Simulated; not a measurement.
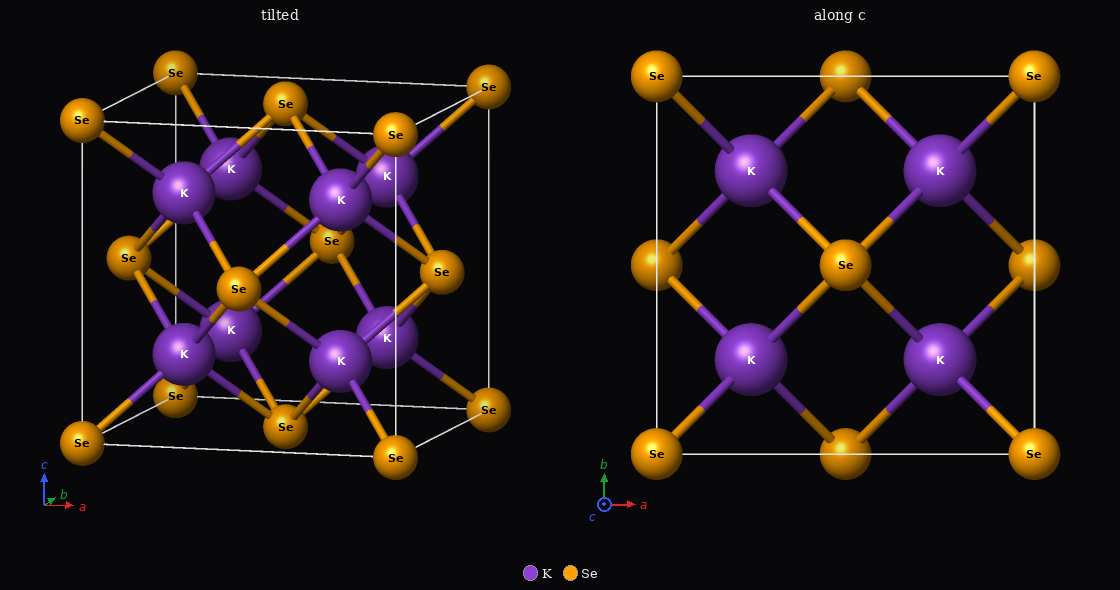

Shown here is a ball-and-stick view of the crystal, taken slightly off an axis and along the c axis. The box is the conventional unit cell; atoms on or close to its faces, edges and corners are drawn wherever they repeat. Cell: a = 7.74 Å, b = 7.74 Å, c = 7.74 Å, α = 90.00°, β = 90.00°, γ = 90.00°.

The structure comes from a structure as deposited in the Crystallography Open Database. Earlier steps of the study may have refined or changed the cell and positions. It was run through an electronic-structure code as a DFT input.

What is this?

Chemical formula K2Se. The lattice is face-centred cubic and the space group Fm-3m (No. 225). Among the common structure types it is antifluorite. There are 12 atoms in the cell: 8 K, 4 Se. K bonds to four Se in a tetrahedral arrangement at about 3.4 Å. Each Se has eight K in a cubic arrangement at about 3.4 Å. The bonds build a three-dimensional framework.

Method used: unnamed code, DFT PBE, scalar-relativistic, plane waves, PAW. It ran with a cutoff energy of 420 eV, k-points about 0.23 Å⁻¹ apart, Gaussian smearing of 0.02 eV, no spin polarisation.

Metal or not?

A semiconductor at this level, with a gap of 2.09 eV, indirect.

How are the electrons shared out in a Bader analysis?

K +0.75 e; Se -1.51 e.

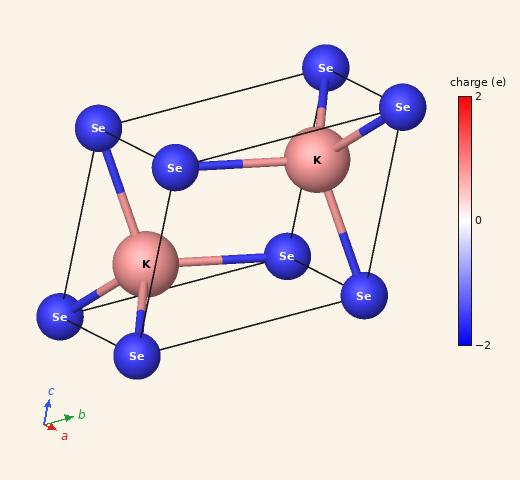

The atoms coloured by those charges. The run's cell of 3 atoms is drawn, so axes and origin can differ from the first picture.

Is this an equilibrium geometry for the method given?

Yes. All forces vanish to within 0.01 eV/Å. The pressure is 0.0 GPa, close to zero.

Run time: the PBE single point behind this (3 atoms in its input) took 19 s of wall time on one thread of Arm Neoverse V2. The command was `dft run input.yaml --threads 1 --pin off --max-ram 2560MiB --backend cpu --events-out ev --progress --plain --runs-dir out`. The host was shared, and the program was a development build.
